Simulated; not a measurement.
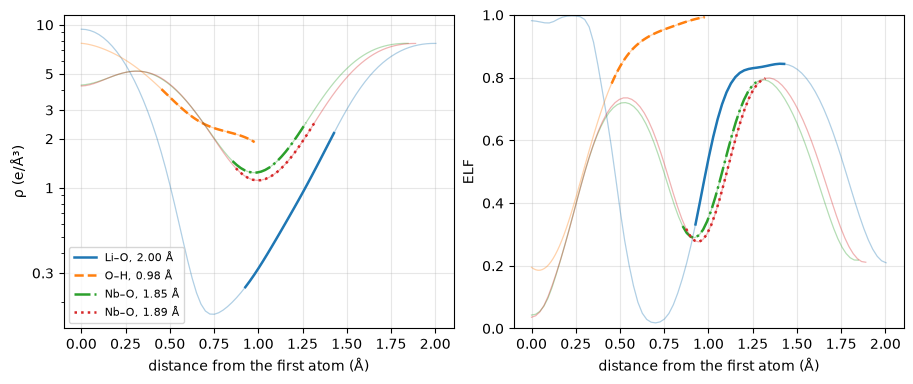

The picture shows: Li7Nb8HO24 (cell with a defect). Valence pseudo-density and electron localisation function along straight lines between neighbouring atoms. Thin, pale parts lie inside the atomic spheres.

The program warned that a starting moment wasn't kept; spin-polarised, but the moments vanished.

All numbers below come from an electronic-structure code, DFT PBE, scalar-relativistic, plane waves, PAW.

Core electrons are frozen (PAW), and the valence fields are smoothed inside the atomic spheres.

Question: What can be read from the curves?

Answer: Li–O (2.00 Å): ρ at the midpoint is about 0.32 e/Å³; the ELF peaks at about 0.85 in the valence shell of O, 0.6 Å from its nucleus, and falls to about 0 next to Li: an ionic contact with no shared pair.
O–H (0.98 Å): ρ is about 3.7 e/Å³ halfway; the ELF climbs to about 1 towards the hydrogen, as it does in any bond to H; an ordinary covalent bond to hydrogen.
Nb–O (1.85 Å): ρ at the midpoint is about 1.3 e/Å³; the ELF peaks at about 0.80 in the valence shell of O, 0.5 Å from its nucleus, and drops to about 0.30 between the two atoms; no shared electron pair shows on this line.
Nb–O (1.89 Å): ρ at the midpoint is about 1.1 e/Å³; the ELF peaks at about 0.80 in the valence shell of O, 0.5 Å from its nucleus, and drops to about 0.30 between the two atoms; no shared electron pair shows on this line.

Timing: the PBE relaxation behind this (40 atoms in its input) took 2 min of wall time on 8 threads of AMD EPYC 7R13 (Zen 3), with a peak memory of 3.2 GiB. Launch command: `dft run input.yaml --threads 8 --pin off --max-ram 22528MiB --backend cpu --events-out ev --progress --plain --runs-dir out`. The host was shared, and the program was a development build.
